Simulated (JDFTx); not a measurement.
# Density-of-states run, with input and output: ZrB₂

System: ZrB₂ (P6/mmm, 3 atoms in the cell).
Method: Kohn-Sham DFT of a periodic cell, PBE, DFT+U, PseudoDojo-SR-PBE-0.5-standard, no spin polarisation (JDFTx 1.7.0 (patched build)).

The structure derives from an entry of the Crystallography Open Database.

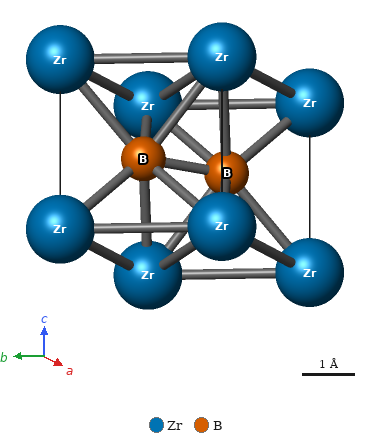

The input geometry (ball-and-stick view of the cell of the calculation, seen at an oblique angle). An atom can appear more than once, as a periodic image. Near neighbours in the periodic cell (some may lie outside the picture): Zr has 12 B at 2.54 Å and 6 Zr at 3.17 Å; B has 3 B at 1.83 Å and 6 Zr at 2.54 Å.

## Input file
```
lattice \
    5.9904318151    -2.9952159075     0.0000000000 \
    0.0000000000     5.1878661315     0.0000000000 \
    0.0000000000     0.0000000000     6.6764023983
coords-type Lattice
ion Zr     0.0000000000     0.0000000000     0.0000000000 1
ion B      0.6666666667     0.3333333333     0.5000000000 1
ion B      0.3333333333     0.6666666667     0.5000000000 1

ion-species pseudo/Zr.upf
ion-species pseudo/B.upf
elec-cutoff 38 304
elec-ex-corr gga-PBE
kpoint-folding 10 10 8
elec-smearing Fermi 0.0018374661
elec-n-bands 15
add-U Zr d 0.036749
electronic-SCF nIterations 100 energyDiffThreshold 1e-08
electronic-minimize nIterations 30 energyDiffThreshold 1e-7
converge-empty-states yes
forces-output-coords Cartesian
density-of-states Esigma 0.003 \
  Total \
  OrthoOrbital Zr 1 1s \
  OrthoOrbital Zr 1 2s \
  OrthoOrbital Zr 1 p \
  OrthoOrbital Zr 1 d \
  OrthoOrbital B 1 s \
  OrthoOrbital B 1 p \
  OrthoOrbital B 2 s \
  OrthoOrbital B 2 p

dump-name run.$VAR
dump End Ecomponents EigStats BandEigs Kpoints Forces Stress DOS
```

Machine: 1 thread of AMD EPYC (Zen 3), 32 GiB of memory available, shared host.

Command:
```bash
jdftx -c 1 -i ZrB2.in -o ZrB2.out
```

## What the program printed
```
*************** JDFTx 1.7.0 (patched build) ***************

Input parsed successfully to the following command list (including defaults):
[... the input with its defaults ...]

---------- Setting up symmetries ----------

Found 24 point-group symmetries of the bravais lattice
Found 24 space-group symmetries with basis
Applied RMS atom displacement 2.82392e-10 bohrs to make symmetries exact.

---------- Initializing the Grid ----------
R =
[      5.99043     -2.99522            0  ]
[            0      5.18787            0  ]
[            0            0       6.6764  ]
unit cell volume = 207.486
G =
[    1.04887   0.605565         -0  ]
[          0    1.21113          0  ]
[          0         -0   0.941103  ]
Minimum fftbox size, Smin = [  48  48  56  ]
Chosen fftbox size, S = [  48  48  56  ]

---------- Initializing tighter grid for wavefunction operations ----------
R =
[      5.99043     -2.99522            0  ]
[            0      5.18787            0  ]
[            0            0       6.6764  ]
unit cell volume = 207.486
G =
[    1.04887   0.605565         -0  ]
[          0    1.21113          0  ]
[          0         -0   0.941103  ]
Minimum fftbox size, Smin = [  36  36  40  ]
Chosen fftbox size, S = [  36  36  40  ]

---------- Exchange Correlation functional ----------
Initalized PBE GGA exchange.
Initalized PBE GGA correlation.

---------- Setting up pseudopotentials ----------
Width of ionic core gaussian charges (only for fluid interactions / plotting) set to 0

Reading pseudopotential file 'pseudo/Zr.upf':
  'Zr' pseudopotential, 'PBE' functional
  Generated using ONCVPSP code by D. R. Hamann
  12 valence electrons, 4 orbitals, 6 projectors, 1001 radial grid points, with lMax = 2
    4S    l: 0   occupation:  2.0   eigenvalue: -2.003021
    4P    l: 1   occupation:  6.0   eigenvalue: -1.192945
    4D    l: 2   occupation:  2.0   eigenvalue: -0.132262
    5S    l: 0   occupation:  2.0   eigenvalue: -0.163149
  Core radius for overlap checks: 1.48 bohrs.

Reading pseudopotential file 'pseudo/B.upf':
  'B' pseudopotential, 'PBE' functional
  Generated using ONCVPSP code by D. R. Hamann
  3 valence electrons, 2 orbitals, 4 projectors, 1001 radial grid points, with lMax = 1
    2S    l: 0   occupation:  2.0   eigenvalue: -0.347027
    2P    l: 1   occupation:  1.0   eigenvalue: -0.132548
  Core radius for overlap checks: 1.18 bohrs.

Initialized 2 species with 3 total atoms.

Folded 1 k-points by 10x10x8 to 800 k-points.

---------- Setting up k-points, bands, fillings ----------
Reduced to 70 k-points under symmetry.
Computing the number of bands and number of electrons
Calculating initial fillings.
nElectrons:  18.000000   nBands: 15   nStates: 70

----- Setting up reduced wavefunction bases (one per k-point) -----
average nbasis = 2320.776 , ideal nbasis = 2321.447

----- Initializing Supercell corresponding to k-point mesh -----
Lattice vector linear combinations in supercell:
[  10   0   0  ]
[   0  10   0  ]
[   0   0   8  ]
Supercell lattice vectors:
[  59.9043  -29.9522  0  ]
[  0  51.8787  0  ]
[  0  0  53.4112  ]

---------- Setting up ewald sum ----------
Optimum gaussian width for ewald sums = 1.966616 bohr.
Real space sum over 1089 unit cells with max indices [  5  5  4  ]
Reciprocal space sum over 2535 terms with max indices [  6  6  7  ]

---------- Allocating electronic variables ----------
Initializing wave functions:  linear combination of atomic orbitals
Zr pseudo-atom occupations:   s ( 2 2 )  p ( 6 )  d ( 2 )
B pseudo-atom occupations:   s ( 2 )  p ( 1 )
	FillingsUpdate:  mu: +0.566032016  nElectrons: 18.000000
LCAOMinimize: Iter:   0  F: -53.0292900264492459  |grad|_K:  2.888e-03  alpha:  1.000e+00
	FillingsUpdate:  mu: +0.586150464  nElectrons: 18.000000
LCAOMinimize: Iter:   1  F: -53.0728428724435091  |grad|_K:  6.856e-04  alpha:  3.219e-01  linmin: -3.613e-01  cgtest:  9.355e-01
LCAOMinimize: Encountered beta<0, resetting CG.
[... 8 lines of inner loops ...]
LCAOMinimize: Iter:   5  F: -53.0752634512985111  |grad|_K:  2.291e-07  alpha:  8.873e-01  linmin: -5.166e-04  cgtest:  1.270e-02
	FillingsUpdate:  mu: +0.592702020  nElectrons: 18.000000
LCAOMinimize: Iter:   6  F: -53.0752634518850215  |grad|_K:  2.396e-08  alpha:  8.830e-01  linmin: -5.446e-03  cgtest:  1.422e-02
LCAOMinimize: Converged (|Delta F|<1.000000e-06 for 2 iters).

-------- Electronic minimization -----------
Will mix electronic density at each iteration.
	FillingsUpdate:  mu: +0.592702020  nElectrons: 18.000000
	FillingsUpdate:  mu: +0.582010713  nElectrons: 18.000000
SCF: Cycle:  0   F: -53.128197766188130   dF: -5.293e-02   |Residual|: 2.854e-02   |deigs|: 1.987e-02
	FillingsUpdate:  mu: +0.580159849  nElectrons: 18.000000
SCF: Cycle:  1   F: -53.129140828132329   dF: -9.431e-04   |Residual|: 1.489e-02   |deigs|: 4.433e-03
	FillingsUpdate:  mu: +0.579334291  nElectrons: 18.000000
SCF: Cycle:  2   F: -53.129216424458534   dF: -7.560e-05   |Residual|: 5.095e-03   |deigs|: 1.945e-03
	FillingsUpdate:  mu: +0.579248865  nElectrons: 18.000000
SCF: Cycle:  3   F: -53.129224160184727   dF: -7.736e-06   |Residual|: 9.865e-04   |deigs|: 4.327e-04
	FillingsUpdate:  mu: +0.579234065  nElectrons: 18.000000
SCF: Cycle:  4   F: -53.129225003600965   dF: -8.434e-07   |Residual|: 2.730e-04   |deigs|: 1.435e-04
	FillingsUpdate:  mu: +0.579260419  nElectrons: 18.000000
SCF: Cycle:  5   F: -53.129225324950319   dF: -3.213e-07   |Residual|: 6.015e-05   |deigs|: 1.354e-04
	FillingsUpdate:  mu: +0.579262789  nElectrons: 18.000000
SCF: Cycle:  6   F: -53.129225407354518   dF: -8.240e-08   |Residual|: 3.063e-05   |deigs|: 2.507e-04
	FillingsUpdate:  mu: +0.579260703  nElectrons: 18.000000
SCF: Cycle:  7   F: -53.129225442095766   dF: -3.474e-08   |Residual|: 8.603e-06   |deigs|: 1.308e-04
	FillingsUpdate:  mu: +0.579260497  nElectrons: 18.000000
SCF: Cycle:  8   F: -53.129225452663462   dF: -1.057e-08   |Residual|: 4.579e-06   |deigs|: 9.082e-05
	FillingsUpdate:  mu: +0.579260659  nElectrons: 18.000000
SCF: Cycle:  9   F: -53.129225457289010   dF: -4.626e-09   |Residual|: 2.453e-06   |deigs|: 2.092e-04
	FillingsUpdate:  mu: +0.579260684  nElectrons: 18.000000
SCF: Cycle: 10   F: -53.129225458645784   dF: -1.357e-09   |Residual|: 1.419e-06   |deigs|: 1.202e-04
SCF: Converged (|Delta E|<1.000000e-08 for 2 iters).

Setting wave functions to eigenvectors of Hamiltonian
Converging empty states (this may take a while):
EmptyStates: None of the convergence criteria satisfied.
|deigs|: 1.056e-03

# Stress tensor in Cartesian coordinates [Eh/a0^3]:
[  1.12654e-05            0            0  ]
[            0  1.12654e-05            0  ]
[            0            0 -1.94517e-05  ]

# Ionic positions in lattice coordinates:
ion Zr   0.000000000000000   0.000000000000000   0.000000000000000 1
ion B   0.666666666666667   0.333333333333333   0.500000000000000 1
ion B   0.333333333333333   0.666666666666667   0.500000000000000 1

# Forces in Cartesian coordinates:
force Zr  -0.000000000000000  -0.000000000000000   0.000000000000000 1
force B   0.000000000000000   0.000000000000000  -0.000000000000000 1
force B  -0.000000000000000   0.000000000000000  -0.000000000000000 1

# Energy components:
   Eewald =      -48.2953939843559468
       EH =        6.2005687515959114
     Eloc =      -25.9270600026116291
      Enl =        5.3824578700917680
      Exc =      -12.5673872157351934
 Exc_core =        3.4402916670618344
       KE =       18.5922797784065210
        U =        0.0451267876121798
-------------------------------------
     Etot =      -53.1291163479345627
       TS =        0.0001091107112206
-------------------------------------
        F =      -53.1292254586457844

IonicMinimize: Iter:   0  F: -53.129225458645784  |grad|_K:       -nan
IonicMinimize: None of the convergence criteria satisfied after 0 iterations.

#--- Lowdin population analysis ---
# oxidation-state Zr +0.722
# oxidation-state B -0.346 -0.346

Dumping 'run.eigStats' ...
	eMin: -1.203557 at state 0 ( [ +0.000000 +0.000000 +0.000000 ] spin 0 )
	HOMO: +0.578173 at state 51 ( [ +0.200000 +0.200000 +0.125000 ] spin 0 )
	mu  : +0.579261
	LUMO: +0.584568 at state 9 ( [ +0.000000 +0.100000 +0.500000 ] spin 0 )
	eMax: +0.980574 at state 65 ( [ +0.300000 +0.300000 +0.000000 ] spin 0 )
	HOMO-LUMO gap: +0.006395
	Optical gap  : +0.010872 at state 32 ( [ +0.100000 +0.100000 +0.250000 ] spin 0 )

WARNING: weighted densities of states are not symmetrized: those that the symmetries change (such as of
a px orbital, of one of several like atoms, of a slice or a sphere) need 'symmetries none'.
WARNING: the last solve of the electrons (or of bands or displaced states from it) ended unconverged.
Done!
```

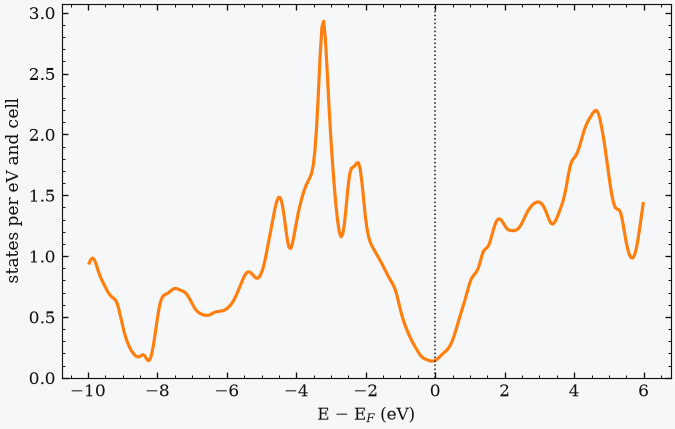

Density of states from the levels on the mesh of the run, whose fine structure reflects that mesh, with energies from the Fermi level of the run. At the top of the window the curve may fall because the computed bands end.

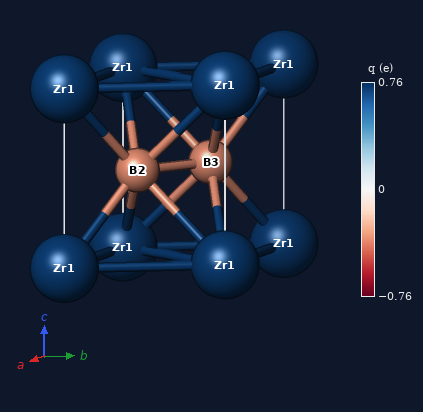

Löwdin charges, as the colour of each atom (ball-and-stick view of the cell of the calculation, seen slightly off an axis; atoms are numbered from 1 in the order of the input). By element: Zr +0.72 and B −0.35 e.

## Key numbers

| quantity | value |
| --- | --- |
| outcome | converged |
| space group (tolerance 0.01 Å) | P6/mmm (191) |
| electrons treated | 18 |
| free energy | −1445.7199 eV |
| Fermi energy | 15.762 eV |
| gap on the k-point mesh | none (metallic) |
| pressure | −0.03 GPa |
| largest force (length of the vector) | under 0.001 eV/Å |
| wall time | 92 s |
| peak memory | 0.18 GiB |

## Remarks

Notes on the run: WARNING: the last solve of the electrons (or of bands or displaced states from it) ended unconverged.
